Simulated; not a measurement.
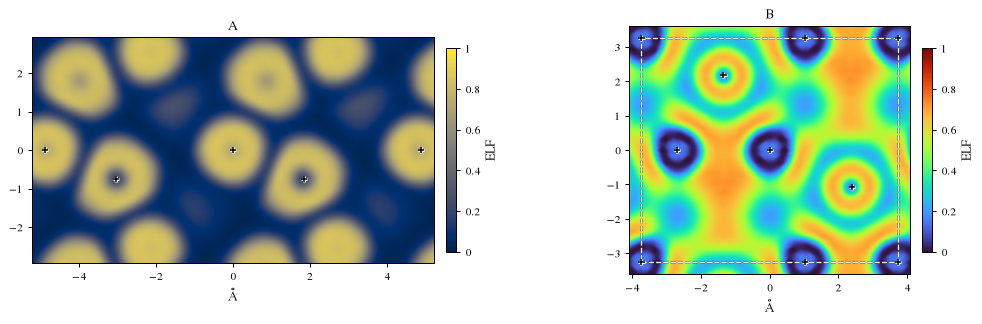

The electron localisation function of 2 systems, each on a plane through atoms (crosses mark nuclei in the plane).

Theory: DFT r2SCAN, scalar-relativistic, plane waves, PAW.

System 1: Al₆Ru, the (001) plane of the conventional cell. Space group Cmcm; a cell that goes back to a database of computed crystals (as listed there, or changed since), not necessarily the ambient phase; computed without spin polarisation.

```
Al Ru
1.0
     7.46057    0.00000    0.00000
     0.00000    6.52161    0.00000
     0.00000    0.00000    8.92864
Al Ru
24 4
Direct
  0.31950 0.00000 0.00000
  0.81950 0.50000 0.00000
  0.18050 0.50000 0.50000
  0.68050 0.00000 0.50000
  0.18050 0.50000 0.00000
  0.68050 0.00000 0.00000
  0.31950 0.00000 0.50000
  0.81950 0.50000 0.50000
  0.00000 0.14289 0.09846
  0.50000 0.64289 0.09846
  0.00000 0.85711 0.59846
  0.50000 0.35711 0.59846
  0.00000 0.14289 0.40154
  0.50000 0.64289 0.40154
  0.00000 0.85711 0.90154
  0.50000 0.35711 0.90154
  0.31949 0.29855 0.25000
  0.81949 0.79855 0.25000
  0.18051 0.20145 0.75000
  0.68051 0.70145 0.75000
  0.18051 0.79855 0.25000
  0.68051 0.29855 0.25000
  0.31949 0.70145 0.75000
  0.81949 0.20145 0.75000
  0.00000 0.46476 0.25000
  0.50000 0.96476 0.25000
  0.00000 0.53524 0.75000
  0.50000 0.03524 0.75000
```

System 2: HfO₂, the (001) plane of the conventional cell. Space group P2₁/c; changed on purpose from its base cell (volume × 0.88, shape and atoms relaxed); computed pressure about 23 GPa in this cell.

```yaml
crystal:
  lattice:
    - [4.87321, 0.00000, 0.16123]
    - [0.00000, 5.15449, 0.00000]
    - [-0.65293, 0.00000, 4.82778]
  atoms:
    - { symbol: Hf, position: [0.27421, 0.03662, 0.21825] }
    - { symbol: Hf, position: [0.72579, 0.53662, 0.28175] }
    - { symbol: Hf, position: [0.72579, 0.96338, 0.78175] }
    - { symbol: Hf, position: [0.27421, 0.46338, 0.71825] }
    - { symbol: O, position: [0.44234, 0.76162, 0.49302] }
    - { symbol: O, position: [0.55766, 0.26162, 0.00698] }
    - { symbol: O, position: [0.55766, 0.23838, 0.50698] }
    - { symbol: O, position: [0.44234, 0.73838, 0.99302] }
    - { symbol: O, position: [0.10337, 0.39053, 0.28922] }
    - { symbol: O, position: [0.89663, 0.89053, 0.21078] }
    - { symbol: O, position: [0.89663, 0.60947, 0.71078] }
    - { symbol: O, position: [0.10337, 0.10947, 0.78922] }
```

Q: Match each panel to its system.

A: Panel A is system 2, HfO₂: the plane holds Hf and O. Hf–O (1.99 Å): the ELF peaks at about 0.85 in the valence shell of O, 0.6 Å from its nucleus, and drops to about 0.20 between the two atoms; no shared electron pair shows on this line. Panel B is system 1, Al₆Ru: the plane holds Al and Ru. Al–Ru (2.56 Å): the ELF is about 0.45 at the midpoint.

Wall times: r2SCAN single point (14 atoms), 68 s; r2SCAN fixed-volume relaxation (12 atoms), 3.1 min. They ran on 4 threads of virtual AMD Turin (Zen 5). Launch command: `dft run input.yaml --threads 4 --pin off --max-ram 10240MiB --backend cpu --events-out ev --progress --plain --runs-dir out`. Each time covers all that its run computed. The hosts were shared, and the program was a development build.
